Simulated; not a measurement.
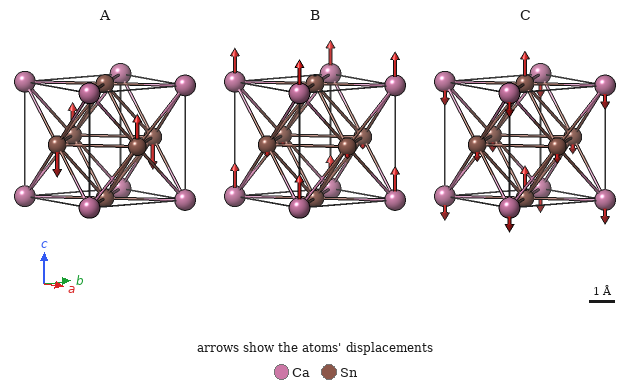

Three optical modes of solid CaSn$_{3}$ at the zone centre, in no order (one member of each degenerate set). The red arrows are the displacements of the atoms (eigenvector over the root of the mass), of arbitrary overall length and sign. The picture is a ball-and-stick view of the cell of the calculation, seen from a free direction.

Computed with DFT PBEsol, scalar-relativistic, plane waves, PAW. Settings: plane-wave cutoff 420 eV; k-point mesh 10 × 10 × 10; occupations fermi dirac; smearing width 0.15 eV; no spin polarisation.

The frequencies depend somewhat on the k-mesh and the smearing.

Question: Order them from the lowest to the highest frequency (imaginary ones first).

Answer: C (42 cm⁻¹), A (81 cm⁻¹), B (183 cm⁻¹). C, T₁u: All motion is along c; the kinetic energy is shared as Sn 91 %, Ca 9 %. A, T₂u: The Ca atoms stay at rest; all motion is along c; atoms of one kind move against one another, with no net shift of their sublattice. B, T₁u: All motion is along c; the kinetic energy is shared as Ca 80 %, Sn 20 %. The crystal is metallic in this run.

The PBEsol phonon run behind this needed 4 min (wall time) on one thread of Intel Xeon Platinum 8375C (Ice Lake), with a peak memory of 2.5 GiB. Command: `dft run input.yaml --threads 1 --pin off --max-ram 4096MiB --backend cpu --events-out ev --progress --plain --runs-dir out`. The host was shared, and the program was a development build.
